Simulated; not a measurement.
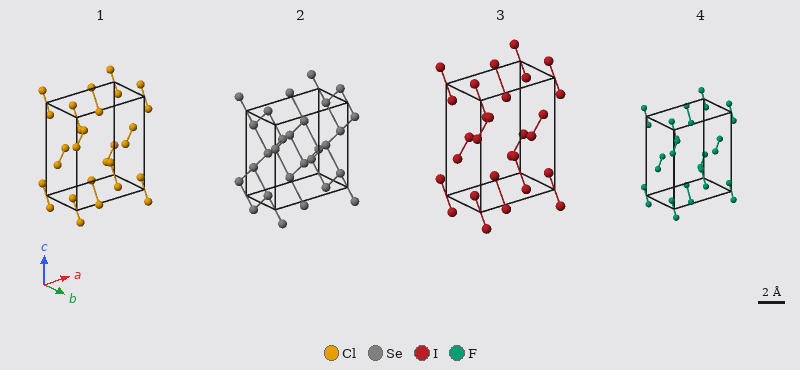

One structure type (space group Cmce for the parent) with different elements on its sites, each relaxed in cell and atoms to zero pressure (within 0.1 GPa). A ball-and-stick model of the conventional cell (2 times the calculation's cell), seen from a free direction. Lengths and directions refer to the drawn axes.

Method: DFT PBEsol, scalar-relativistic, plane waves, PAW. (plane-wave cutoff 420 eV; occupations gaussian; no spin polarisation) The k-mesh is chosen for each cell (8×8×4, 12×12×6). Smearing widths differ between the runs.

Give the formulas, and rank the crystals by volume per atom, smallest first.

4 = F (17.6 Å³), 2 = Se (24.8 Å³), 1 = Cl (26.7 Å³), 3 = I (39.7 Å³).

Cost: 4 of the runs behind this (PBEsol cell relaxation; inputs of 4 atoms) took 7.9 s to 3 min of wall time each, on one thread of Arm Neoverse V1. The hosts were shared, and the program was a development build.
